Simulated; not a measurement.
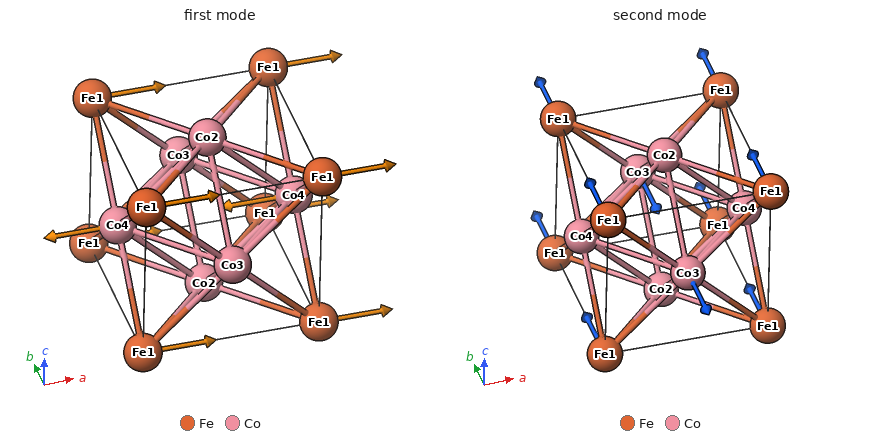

The system is FeCo₃ (Pm-3m, No. 221; 4 atoms in the cell); the picture shows the reference structure; its two panels give the patterns of the first and the second mode as arrows. The energy is mapped over two normal modes frozen in (zone-centre modes of the 4-atom cell of this scan). First axis: amplitude of mode 4 (213 cm⁻¹), largest displacement. Second axis: amplitude of mode 5 (213 cm⁻¹), largest displacement. Nothing is relaxed (the cell and all other modes fixed). The grid has 9 × 9 points; 15 points were computed and 66 follow by symmetry. Points are written as (first, second). Energies are in meV per cell, from the lowest grid point. The electronic state followed may not be the lowest one. Method: DFT LDA, scalar-relativistic, plane waves, PAW. Settings: cutoff 520 eV, k-mesh 12×12×12, gaussian smearing 0.15 eV, spin-polarised.

Its coordinates:

```
CELL_PARAMETERS angstrom
3.43535 0.00000 0.00000
0.00000 3.43535 0.00000
0.00000 0.00000 3.43535
ATOMIC_POSITIONS crystal
Fe 0.00000 0.00000 0.00000
Co 0.50000 0.50000 0.00000
Co 0.50000 0.00000 0.50000
Co 0.00000 0.50000 0.50000
```

Range: amplitude of mode 4 (213 cm⁻¹), largest displacement from −0.08 to 0.08 Å; amplitude of mode 5 (213 cm⁻¹), largest displacement from −0.08 to 0.08 Å.

What will the energy surface look like?

Answer. The lowest grid point is at (0.00 Å, 0.00 Å). It is the only kind of minimum in the scanned range. The highest grid point, (−0.08 Å, −0.08 Å), lies 121 meV above the lowest.

```csv
"second ↓, first →",−0.08,−0.06,−0.04,−0.02,0.00,0.02,0.04,0.06,0.08
0.08,121,94,76,65,61,65,76,94,121
0.06,94,68,49,38,34,38,49,68,94
0.04,76,49,30,19,15,19,30,49,76
0.02,65,38,19,8,4,8,19,38,65
0.00,61,34,15,4,0,4,15,34,61
−0.02,65,38,19,8,4,8,19,38,65
−0.04,76,49,30,19,15,19,30,49,76
−0.06,94,68,49,38,34,38,49,68,94
−0.08,121,94,76,65,61,65,76,94,121
```

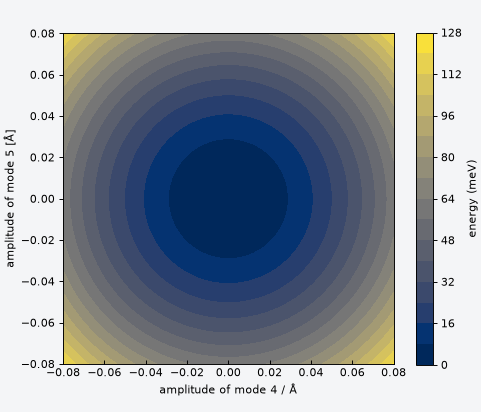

The picture shows filled contours. Between grid points the surface is interpolated.

Time for the 15 points that were run: 29 min on 4 threads of Arm Neoverse V1, on a shared host.

PAW datasets: the set soft_1.
